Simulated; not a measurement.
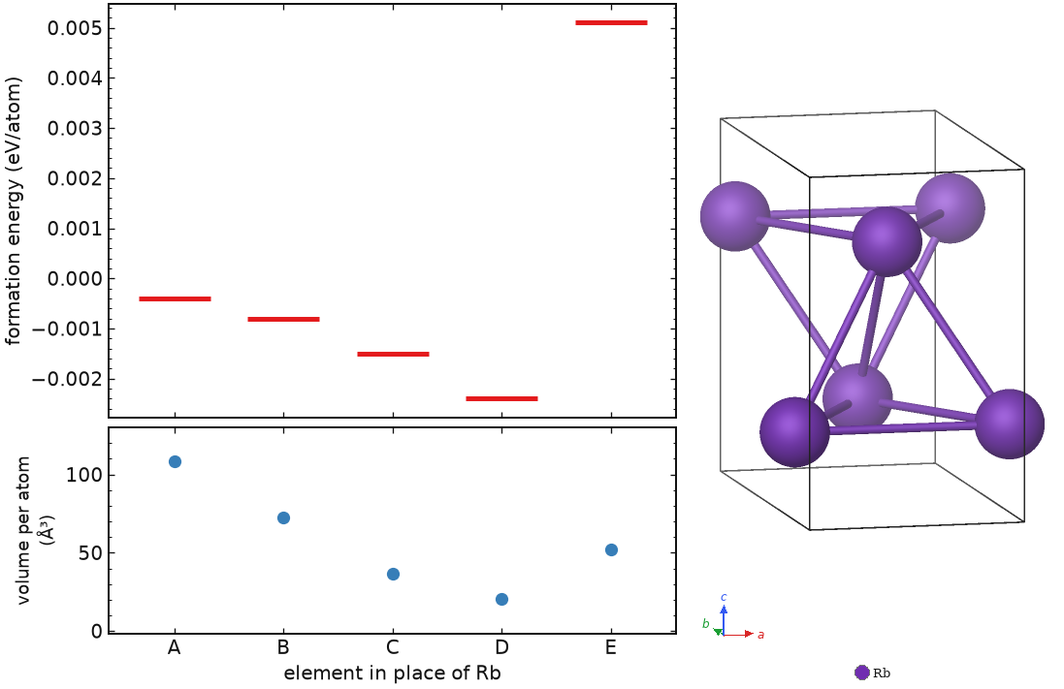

The figure shows the formation energies of the crystals made by putting other elements on the sites of Rb, with the volume per atom below, for Rb, space group Cmcm (No. 63). The labels are replaced by letters. In alphabetical order the cases are: Cs; K; Li; Na; Sr. The conventional cell is drawn beside the plot.

Structure:
```yaml
crystal:
  lattice:
    - [2.48234, -4.33651, 0.00000]
    - [2.48234, 4.33651, 0.00000]
    - [0.00000, 0.00000, 8.04028]
  atoms:
    - { symbol: Rb, position: [0.83493, 0.16507, 0.75000] }
    - { symbol: Rb, position: [0.16507, 0.83493, 0.25000] }
```

Computed with an electronic-structure code: elements put in turn on all sites of one element of the given relaxed cell, each crystal relaxed again keeping its symmetry; energy over elements is per atom, over the elements' standard states; plane waves with PAW datasets, Γ-centred k mesh; energies extrapolated to zero smearing. Level: PBEsol, no spin polarisation.

wave cutoff 420 eV.

**Which letter stands for which element in place of Rb?**

A: Cs (−0.0004 eV/atom); B: K (−0.0008 eV/atom); C: Na (−0.0015 eV/atom); D: Li (−0.0024 eV/atom); E: Sr (0.0051 eV/atom).

Timing: 6 timed runs behind this (PBEsol cell relaxation; inputs of 2 atoms) needed 14 to 47 s of wall time each (median 31 s), on one thread (processor not recorded). The program was a development build.
